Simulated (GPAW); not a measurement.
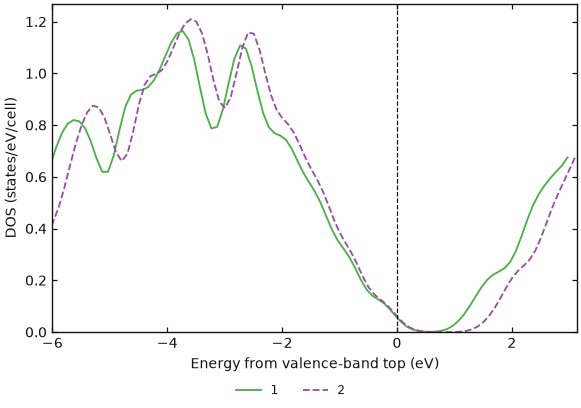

Total densities of states of zincblende BP, space group F-43m, 2 atoms in the primitive cell (cubic a = 4.538 Å), by two methods on the same cell. The DOS curves are built from the levels of the k mesh with Gaussians 0.55 eV wide, which also blur the band edges; ripples of that width can come from the mesh. Each is counted from its own valence-band top.

### Which curve is which? The methods: vdW-DF2, revTPSS.

1 is revTPSS; 2 is vdW-DF2. revTPSS gives a gap of 1.17 eV and vdW-DF2 gives a gap of 1.65 eV.

Settings. revTPSS: GPAW PAW data sets (gpaw-data 1.2.1), no spin polarisation, no spin-orbit coupling, 10×10×10 k mesh, 800 eV cutoff, Fermi-Dirac smearing of 0.05 eV (GPAW 26.7.0). vdW-DF2: GPAW PAW data sets (gpaw-data 1.2.1), no spin polarisation, no spin-orbit coupling, 10×10×10 k mesh, 800 eV cutoff, Fermi-Dirac smearing of 0.05 eV (GPAW 26.7.0).

Gaps are the smallest over all k points computed. The PAW data sets were made with another functional. LDA, GGA and most meta-GGA functionals understate gaps.

Wall times with 2 atoms in the input: vdW-DF2 band structure, 32 s; revTPSS band structure, 2.1 min. They ran on one thread of Arm Neoverse V1. Each time covers all that its run computed. The hosts were shared with other jobs.
